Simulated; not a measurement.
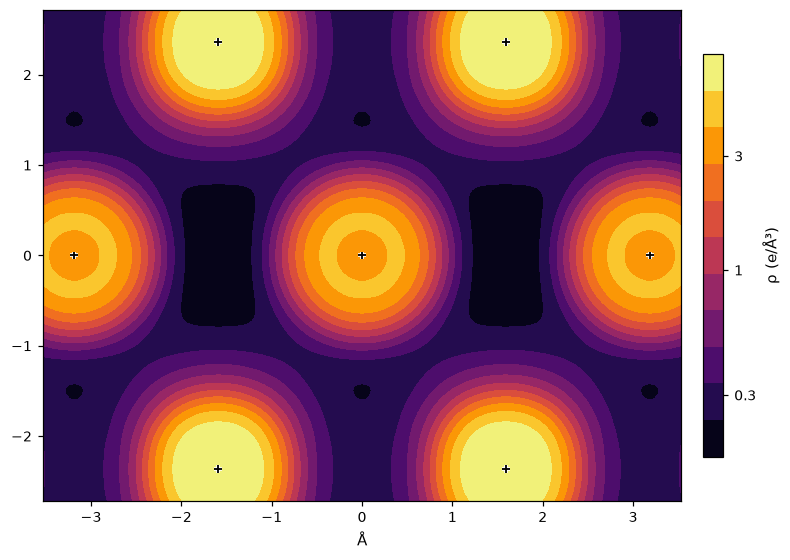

The valence electron density on a plane through atoms (crosses mark nuclei in the plane).

Computed with an electronic-structure code, DFT PBEsol, scalar-relativistic, plane waves, PAW.

Candidates:
A. ZrOs, a = 3.34 Å, b = 3.34 Å, c = 3.18 Å, α = 90.00°, β = 90.00°, γ = 90.00°. Space group P4/mmm; changed on purpose from its base cell (biaxial strain in the a-b plane, c and atoms relaxed: +3.0 %); computed pressure about −8 GPa in this cell; computed without spin polarisation.
B. CaGaSiH, a = 4.15 Å, b = 4.15 Å, c = 4.76 Å, α = 90.00°, β = 90.00°, γ = 120.00°. Space group P3m1; changed on purpose from its base cell (strain +0.0150 x Voigt [1, 1, 0, 0, 0, 0], atoms carried along); computed pressure about −4 GPa in this cell.
C. MnSe, a = 5.81 Å, b = 5.81 Å, c = 5.81 Å, α = 90.00°, β = 90.00°, γ = 90.00°. Space group F-43m; spin-polarised.

### Which candidate gave the map?

Candidate A: ZrOs on the (11̄0) plane of the conventional cell, which holds Zr and Os. Zr–Os (2.85 Å): ρ at the midpoint is about 0.32 e/Å³. Zr–Zr (3.18 Å): ρ at the midpoint is about 0.17 e/Å³.

Wall-clock times: PBEsol single point (4 atoms), 23 s on one thread; PBEsol cell relaxation (2 runs, 2 atoms), 22 to 54 s each on 1 to 4 threads. They ran on Arm Neoverse V1 or Arm Neoverse V2. The times give a sense of scale, and aren't a controlled comparison. The hosts were shared with other jobs. The program was a development build.
